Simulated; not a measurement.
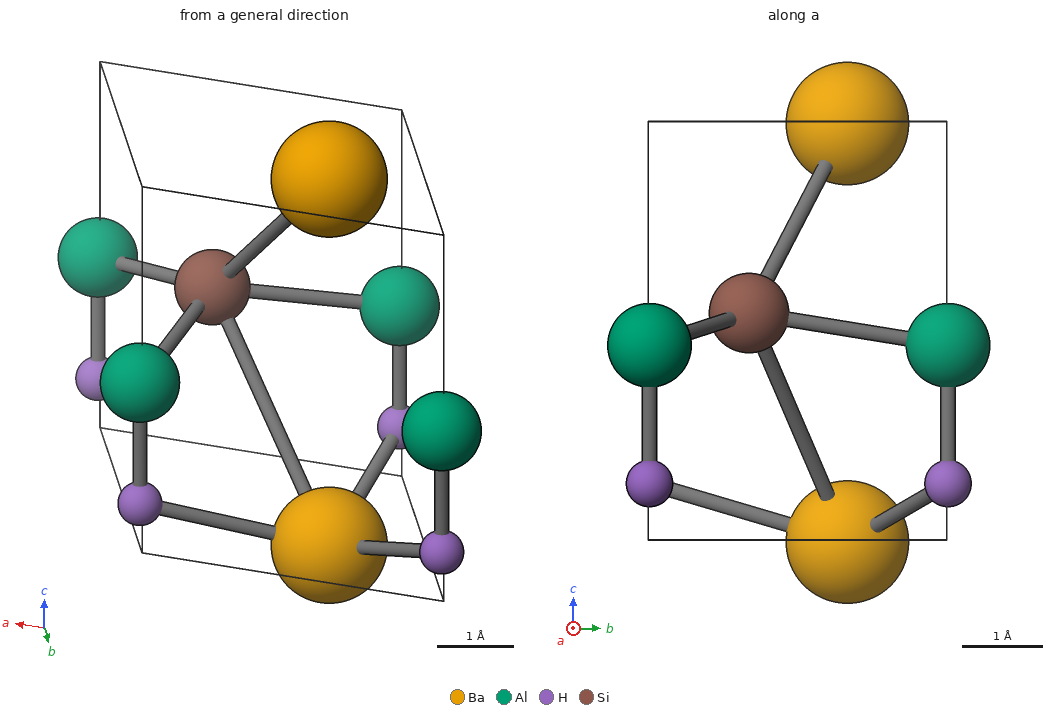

Ball-and-stick drawing of the structure, looking from a general direction and along the a axis. Thin lines show the unit cell, with boundary atoms drawn in all their periodic places.

The box has a = 4.334 Å, b = 4.334 Å, c = 5.263 Å, α = 90.00°, β = 90.00°, γ = 120.00°.

**What is the formula unit?**

BaAlSiH. The cell holds 1 Ba, 1 Al, 1 Si, 1 H, counting shared atoms by their share.

**How do the bonded atoms link up through the crystal?**

With all bonds counted the structure is a three-dimensional framework. Leaving out the bonds to Ba, what remains is AlSiH layers parallel to (001).

The model was built from a structure listed in the Materials Project. The cell was then strained or its atoms displaced on purpose. It was run through an electronic-structure code as a DFT input.

Timing: the PBE single point behind this (4 atoms in its input) took 23 s of wall time on 2 threads of Arm Neoverse N1, with a peak memory of 0.54 GiB. The host was shared, and the program was a development build.
